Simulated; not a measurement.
# Band-structure calculation, with input and output: W₃O₈ (part 1 of 2)

System: W₃O₈ (Cmmm, 22 atoms in the cell).
Method: DFT PBEsol, scalar-relativistic, plane waves, PAW, no spin polarisation.

The structure derives from a Materials Project entry.

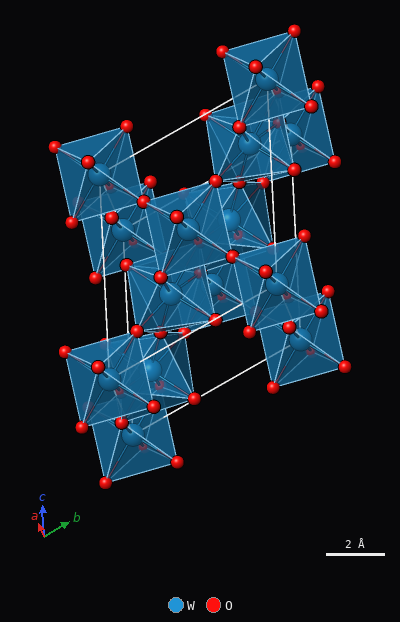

*The structure as given in the input (polyhedral view of the reduced cell, seen at an oblique angle; polyhedra are completed across the faces of the cell). An atom can appear more than once, as a periodic image.*

Input
```yaml
crystal:
  lattice:
    - [6.0412071686, -3.7838899247, 0.1202746374]
    - [6.0412071686, 3.7838899247, 0.1202746374]
    - [-2.6763490419, 0.0, 5.4176431602]
  atoms:
    - { symbol: W, position: [0.8428003432, 0.8428003432, 0.3144379167] }
    - { symbol: W, position: [0.3428018808, 0.3428018808, 0.3144394407] }
    - { symbol: W, position: [0.6571936765, 0.6571936765, 0.685566892] }
    - { symbol: W, position: [0.1571947935, 0.1571947935, 0.6855664424] }
    - { symbol: W, position: [-1.6e-07, -1.6e-07, 5.8774e-06] }
    - { symbol: W, position: [0.4999984234, 0.4999984234, 1.0000055219] }
    - { symbol: O, position: [0.1681233674, 0.1681233674, 0.0428676722] }
    - { symbol: O, position: [0.6681240676, 0.6681240676, 0.0428640347] }
    - { symbol: O, position: [0.3318732823, 0.3318732823, 0.9571248508] }
    - { symbol: O, position: [0.8318742815, 0.8318742815, 0.9571172656] }
    - { symbol: O, position: [0.5214549731, 0.5214549731, 0.3362878864] }
    - { symbol: O, position: [0.0214523554, 0.0214523554, 0.3362844796] }
    - { symbol: O, position: [0.9785517156, 0.9785517156, 0.6637225441] }
    - { symbol: O, position: [0.4785499126, 0.4785499126, 0.663720593] }
    - { symbol: O, position: [0.7499979529, 0.7499979529, 0.499987183] }
    - { symbol: O, position: [0.2500021235, 0.2500021235, 0.4999974607] }
    - { symbol: O, position: [0.750001597, 0.2500009703, 5.0294e-06] }
    - { symbol: O, position: [0.2500009703, 0.750001597, 5.0294e-06] }
    - { symbol: O, position: [0.4042126459, 0.9042134, 0.6916531988] }
    - { symbol: O, position: [0.9042134, 0.4042126459, 0.6916531988] }
    - { symbol: O, position: [0.5957890756, 0.0957883218, 0.3083422413] }
    - { symbol: O, position: [0.0957883218, 0.5957890756, 0.3083422413] }
basis:
  ecutwfc: 420
kpoints:
  mp_grid: { grid: [6, 6, 8] }
  band_path:
    path:
      - [[0.0, 0.0, 0.0], [0.5, 0.5, -0.5], [0.6491059, 0.6491059, -0.35087243]]
      - [[0.35085777, 0.35085777, 0.35090877], [0.0, 0.0, 0.0], [-0.5, 0.5, 0.0], [-0.14914223, 0.85085777, 0.35090877]]
      - [[0.1491059, 1.1491059, -0.35087243], [0.0, 1.0, -0.5], [0.5, 0.5, -0.5]]
      - [[0.0, 0.0, 0.0], [0.49998183, 0.49998183, 1.817e-05], [-1.817e-05, 0.99998183, 1.817e-05], [-0.5, 0.5, 0.0], [0.0, 1.0, -0.5]]
    npoints: 10
hamiltonian:
  xc: pbesol
scf:
  occupations: { method: gaussian, width: 0.1 }
  n_extra_bands: 55
output:
  forces: true
  stress: true
  eigenvalues: true
  populations: true
  dos: { projected: true, de: 0.02, nscf_kmesh: { grid: [9, 9, 12] } }
  bader: false
  write_density: true
  write_potential: true
  elf: true
  volumetric_format: npy
```

Run on 4 threads of Oxide Virtual Turin-like (Zen 5), 32 GiB of memory available, shared host.

Launch command:
```bash
dft run input.yaml --threads 4 --pin off --max-ram 10240MiB --backend cpu --events-out ev --progress --plain --runs-dir out
```

Output
```
Warning: at least one further symmetry operation maps every atom of the structure, as the run holds it, onto an atom to within 1.18e-5 (fractional), and is not used: to satisfy it, and what else the atoms miss by up to 2.00e-5, twice crystal.symmetry.tolerance (1.0e-5), an atom would have to move by the tolerance or more, and atoms are only ever moved by less. The run uses 2 unitary operations. The run imposes no operation that its atoms and lattice do not hold. Figures that only the operations left out would make equal are not made equal, and some can differ by far more than the structure misses those operations by: interpolated phonon frequencies and what the tetrahedron methods give by atom among them (crystal.symmetry.tolerance lists what is known). If the more symmetric structure is meant (of a frozen-density pass: in the run whose state it reads), write the positions to more decimals or symmetrise them, or raise the tolerance above 1.30e-5 and check the number of symmetry operations that the run reports. If the atoms are displaced on purpose, the operation is rightly left out
scf.n_extra_bands = 55 over 90 filled bands (N_el = 180.0): the run solves 145 bands
Engine: dft, x86_64-unknown-linux-gnu
Pseudopotentials: kind: paw
Pseudopotential: W, paw, valence charge 14, recommended cutoff 420 eV (normal), W.paw
Pseudopotential: O, paw, valence charge 6, recommended cutoff 420 eV (normal), O.paw
Functional definition: PBEsol
  exchange = pbesol_x
  correlation = pbesol_c
Crystal: 22 atoms, lattice volume = 250.123 Å³
Basis set: ecut = 420 eV, 4879 PW (Γ), exchange–correlation on 96×96×90 points (8 copies of the dense FFT grid, shifted against one another)
Bands: 145, of which v1, the nominal top of the filled ones, is band 90 counted from 1 (89 counted from 0)
Symmetry: 2 space group operations
k-points: 89 of 288 (time reversal used)
Non-local potential: W, projectors of the file, l = 0: 3, l = 1: 2, l = 2: 2, l = 3: 1
Non-local potential: O, projectors of the file, l = 0: 2, l = 1: 2, l = 2: 1
PAW form: soft (Blöchl's): semilocal exchange-correlation on the pseudo side does not see the compensation charge
PAW frozen core: W, regenerated for the run's functional, and the local potential with it (the file was generated under x = pbe(κ = 0.804, μ = 0.2195149727645171), c = pbe(β = 0.06672455060314922))
PAW frozen core: O, regenerated for the run's functional, and the local potential with it (the file was generated under x = pbe(κ = 0.804, μ = 0.2195149727645171), c = pbe(β = 0.06672455060314922))
PAW one-centre angular grid: W, 590 points (default); XC on 64 Gauss nodes
PAW one-centre angular grid: O, 110 points (default); XC on 64 Gauss nodes
Initial density: superposition of atomic densities (neutral atoms: chi_scale 0, normalization atom), corrected by the library's trained network
Initial wavefunctions: pseudopotential atomic-orbital guess
Functional: x = pbesol(κ = 0.804, μ = 0.12345679012345678), c = pbesol(β = 0.046)
SCF iter   1: F=—  HF=-70519.406642 eV  |F-HF|=—  |Δ(HF+E_count)|=         —  Δρ=2.58e-2  dr2=1.57e0  ethr=1.77e-3  ⟨swp⟩=5.8  Hψ=56228  notcnv=0  defer=822
preconditioner: auto → LDOS  [metal: Δε(μ)=0.007 eV  Ē_g=16.373 eV  σ=0.100 eV  W_gap=0.04  n_scr=72 (ndim 8)  ℏωp=27.0 eV  f_vac=0.097  D(μ)=6.61/eV (n_scr^D=46)  β→1.0]
SCF iter   2: F=—  HF=-70519.325225 eV  |F-HF|=—  |Δ(HF+E_count)|=   8.14e-2  Δρ=2.21e-2  dr2=9.36e-1  ethr=8.69e-4  ⟨swp⟩=2.0  Hψ=20779  notcnv=0  defer=4098
SCF iter   3: F=—  HF=-70519.124713 eV  |F-HF|=—  |Δ(HF+E_count)|=   2.01e-1  Δρ=7.47e-3  dr2=1.59e-1  ethr=5.20e-4  ⟨swp⟩=2.0  Hψ=15462  notcnv=0  defer=4098
SCF iter   4: F=—  HF=-70519.101307 eV  |F-HF|=—  |Δ(HF+E_count)|=   2.34e-2  Δρ=2.63e-3  dr2=2.55e-2  ethr=8.84e-5  ⟨swp⟩=2.0  Hψ=19416  notcnv=0  defer=4089
SCF iter   5: F=—  HF=-70519.098327 eV  |F-HF|=—  |Δ(HF+E_count)|=   2.98e-3  Δρ=9.04e-4  dr2=3.43e-3  ethr=1.42e-5  ⟨swp⟩=2.0  Hψ=13257  notcnv=0  defer=4089
SCF iter   6: F=—  HF=-70519.097996 eV  |F-HF|=—  |Δ(HF+E_count)|=   3.31e-4  Δρ=3.33e-4  dr2=3.05e-4  ethr=1.91e-6  ⟨swp⟩=2.0  Hψ=11943  notcnv=0  defer=4089
SCF iter   7: F=—  HF=-70519.097968 eV  |F-HF|=—  |Δ(HF+E_count)|=   2.75e-5  Δρ=7.55e-5  dr2=1.31e-5  ethr=1.69e-7  ⟨swp⟩=2.0  Hψ=11978  notcnv=0  defer=4089
SCF iter   8: F=—  HF=-70519.097725 eV  |F-HF|=—  |Δ(HF+E_count)|=   2.44e-4  Δρ=1.94e-5  dr2=6.18e-7  ethr=7.30e-9  ⟨swp⟩=2.0  Hψ=14253  notcnv=0  defer=4089
SCF iter   9: F=-70519.097725 eV  HF=-70519.097725 eV  |F-HF|=1.72e-8  |Δ(HF+E_count)|=   2.43e-7  Δρ=4.24e-6  dr2=4.55e-8  ethr=5.56e-11  ⟨swp⟩=16.1  Hψ=105350  notcnv=0
SCF 1 converged in 9 iterations: F = -70519.097725 eV  dr2 = 4.55e-8
  greatest PAW one-centre occupation: 1.000 electrons in one spin orbital (limit 2), on the W atom at site 2 (counted from 0), in its partial waves of l = 0
NSCF: frozen V_eff on 114 k-points
NSCF: frozen V_eff on 275 k-points
SCF converged after 9 iterations
Free energy (F): -70519.097725 eV
Harris-Foulkes:  -70519.097725 eV  (|F-HF|=1.72e-8)
Internal energy: -70519.058436 eV  (E = F + TS)
E sigma→0 (E₀):  -70519.078080 eV
Entropy (-TS):   -0.039289 eV (-1.786 meV/atom)
Fermi energy:    11.833365 eV
--- Per-component energies (eV) ---
  E_band       = -1435.027207
  E_kinetic    = 5484.059617
  E_local      = -12310.054397  (includes V_loc(G=0)·N_el)
  E_nonlocal   = 778.449263
  E_hartree    = 4425.349857
  E_xc         = -2743.617665
  E_vxc        = -2909.698132  (∫ρ·V_xc dr)
  E_paw        = -53050.180884  (= ΣΔE_a)
  E_vpaw       = -1328.521340  (= ΣTr[D̂ρ^β])
  E_aug_tail   = 0.038817  (compensation charges beyond the density's cutoff)
  E_ewald      = -13104.998403
  E_core_change = 1.895360  (= ΣΔE_core)
  E_smearing   = -0.039289  (= −TS)
  E_closure    = -0.000000  (closes the sum)
  Σ components = -70519.097725   (vs F -70519.097725, Δ=0.00e0)
--- Forces (eV/Å), atoms counted from 1 ---
  atom   1  W      0.00187284     0.00000000    -0.00319637
  atom   2  W      0.00173648     0.00000000    -0.00320131
  atom   3  W     -0.00064625     0.00000000     0.00286295
  atom   4  W     -0.00103648     0.00000000     0.00288535
  atom   5  W     -0.00002033     0.00000000    -0.00030654
  atom   6  W      0.00025527     0.00000000    -0.00022473
  atom   7  O      0.00165204     0.00000000     0.00068228
  atom   8  O      0.00129398     0.00000000     0.00046471
  atom   9  O     -0.00124664     0.00000000    -0.00035445
  atom  10  O     -0.00171259     0.00000000    -0.00028356
  atom  11  O      0.00162536     0.00000000    -0.00187104
  atom  12  O      0.00203430     0.00000000    -0.00147221
  atom  13  O     -0.00237978     0.00000000     0.00135332
  atom  14  O     -0.00202413     0.00000000     0.00174021
  atom  15  O     -0.00031026     0.00000000     0.00062437
  atom  16  O     -0.00048399     0.00000000     0.00016260
  atom  17  O     -0.00008908     0.00023380     0.00001036
  atom  18  O     -0.00008908    -0.00023380     0.00001036
  atom  19  O     -0.00172355    -0.00008467    -0.00261743
  atom  20  O     -0.00172355     0.00008467    -0.00261743
  atom  21  O      0.00150760     0.00009175     0.00267446
  atom  22  O      0.00150760    -0.00009175     0.00267446
  max |Σ_I F_I| component: 3.49e-7 eV/Å
--- Stress (GPa, compression-positive) ---
        0.015933       0.000000      -0.001621
        0.000000       0.023344       0.000000
       -0.001621       0.000000       0.002526
  P = ⅓ Tr σ = 0.0139 GPa (0.139 kbar)
--- Band table (eV; the first three rows and the last of 89) ---
  k-point 0: bands = ["-64.5223", "-64.5206", "-64.5205", "-64.5194", "-64.4352", "-64.4350", "-29.0214", "-29.0053", "-28.9373", "-28.8963", "-28.8501", "-28.8108", "-28.7829", "-28.7824", "-28.7768", "-28.7595", "-28.7384", "-28.7289", "-28.7195", "-28.7089", "-28.7049", "-28.6551", "-28.6249", "-28.6187", "-9.7383", "-8.8928", "-8.5196", "-8.2993", "-8.1522", "-8.0736", "-8.0635", "-8.0546", "-7.5546", "-7.4404", "-7.4313", "-7.3588", "-7.3399", "-6.5821", "-6.5416", "-6.4446", "1.8676", "2.5979", "2.7339", "2.7368", "2.8443", "2.8648", "2.8777", "3.0115", "3.6162", "4.1480", "4.4649", "4.4885", "4.5086", "4.6007", "4.8206", "5.1568", "5.2790", "5.3680", "5.6403", "5.6471", "5.6509", "5.8389", "5.9963", "6.0410", "6.0674", "6.2148", "6.3300", "6.6445", "6.9660", "7.2478", "7.5178", "7.6457", "7.6535", "7.6731", "7.8511", "7.8938", "7.9407", "8.0155", "8.0295", "8.1114", "8.2955", "8.4366", "8.4552", "8.6586", "8.7410", "8.8230", "8.9810", "9.3368", "10.9163", "11.0681", "12.0373", "12.2294", "12.3420", "12.5585", "12.8283", "12.9126", "13.4265", "14.0891", "14.1422", "14.3500", "14.4405", "14.5880", "14.7821", "14.8171", "14.8496", "14.9848", "15.1944", "15.2518", "15.3073", "15.5495", "15.9195", "16.8132", "17.1226", "17.4904", "17.8662", "18.8685", "19.4471", "19.7127", "20.3986", "20.4288", "20.6828", "20.9069", "21.0886", "21.7944", "21.8220", "21.8327", "22.5627", "23.2540", "23.2812", "23.3320", "23.4460", "23.5902", "23.5969", "23.6095", "24.6225", "25.1993", "25.4688", "25.4791", "25.8061", "26.2001", "26.2714", "26.4382", "26.4758", "26.6450", "26.8125"]
```

The PBEsol single point behind this (22 atoms in its input) took 7 min (wall time) on 4 threads of virtual AMD Turin (Zen 5). The machine was shared with other jobs. The program was a development build.
